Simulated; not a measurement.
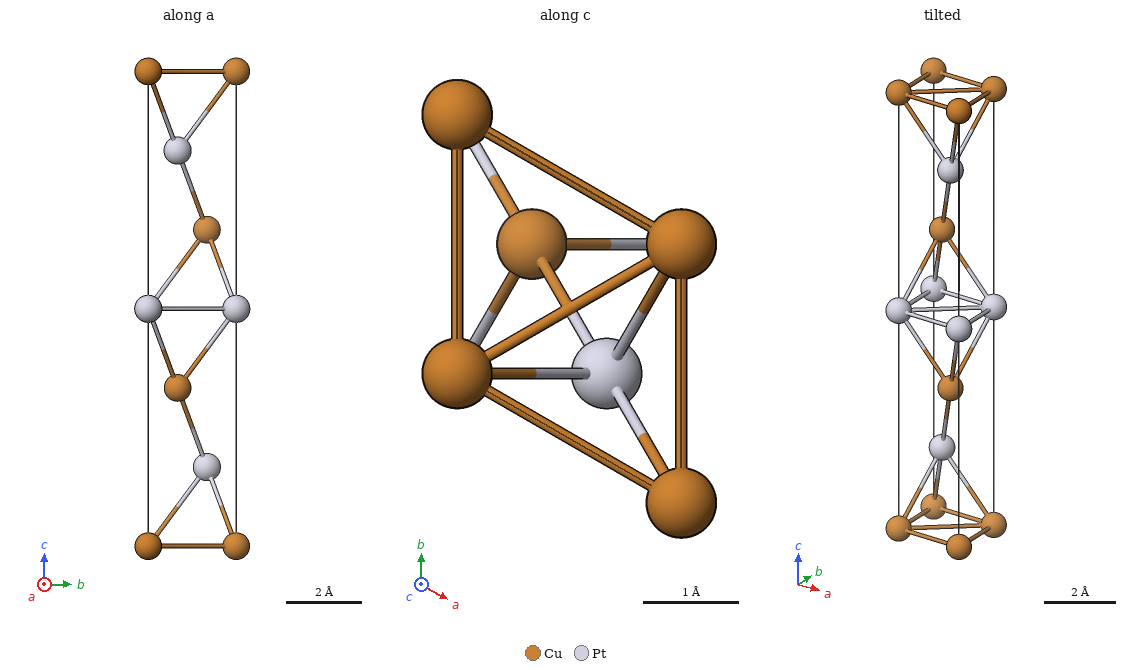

A ball-and-stick picture of a crystal structure, seen along the a axis, along the c axis and slightly off an axis. The edges of the conventional unit cell are marked.

Unit-cell dimensions: a = 2.725 Å, b = 2.725 Å, c = 12.733 Å, α = 90.00°, β = 90.00°, γ = 120.00°.

### What composition does the cell have?

CuPt. The cell holds 3 Cu, 3 Pt, counting shared atoms by their share.

### What are the crystal system and the lattice centring?

Rhombohedral (trigonal R) lattice; the crystal system is trigonal.

### Determine the space group.

R-3m (No. 166), with Cu on 3a and Pt on 3b.

### Is the bonded network molecular, chain-like, layered or three-dimensional?

The bonds build a three-dimensional framework.

It goes back to a structure listed in the Materials Project. Earlier steps of the study may have refined or changed the cell and positions. It was run through an electronic-structure code as a DFT input.

At this level of theory the cell isn't at rest (compressed, at 5 GPa), so its distances can differ from those at equilibrium, the more so the softer the solid.

A run of the PBE single point behind this (2 atoms in its input) took 2.9 s of wall time on one thread of Arm Neoverse V2. Command: `dft run input.yaml --threads 1 --pin off --max-ram 2560MiB --backend cpu --events-out ev --progress --plain --runs-dir out`. The host was shared, and the program was a development build.
